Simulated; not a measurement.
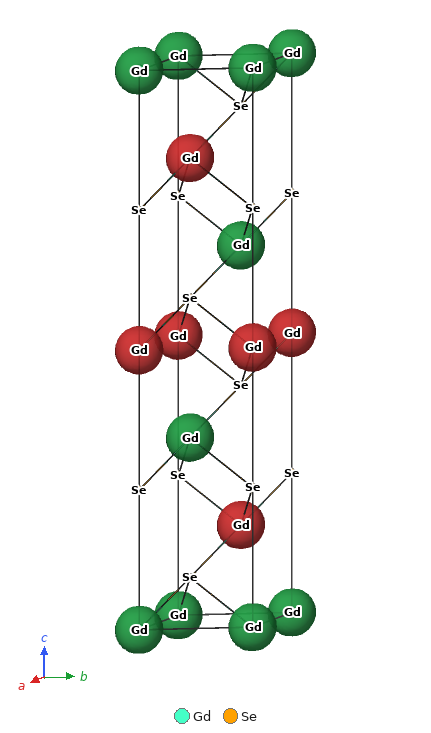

Figure 1: GdSe. Isosurfaces of the spin density at +0.3 (green) and −0.3 e/Å³ (red), seen slightly off an axis. Sticks mark near contacts.

Space group Fm-3m; computed pressure about 3 GPa in this cell; spin-polarised.

Computed with an electronic-structure code, DFT, PBE, PAW with the program's default frozen-core files, scalar-relativistic.

The density is the valence pseudo-density of a PAW calculation; it isn't the true density close to the nuclei.

Where is the spin, and how is it ordered?

Answer. The spin density sits on Gd: +6.8 μB (×3) and −6.8 μB (×3) in one cell of 12 atoms: antiferromagnetic in this solution, which needn't be the ground state, with some nearest magnetic neighbours parallel and some opposed. The cell of the calculation (4 atoms) carries 0.0 μB of net spin moment.

Run time: the run behind this (4 atoms in its input) took 21 s on 2 threads of Arm Neoverse V2, with a peak memory of 0.72 GiB. The host was shared with other jobs. The program was a development build.
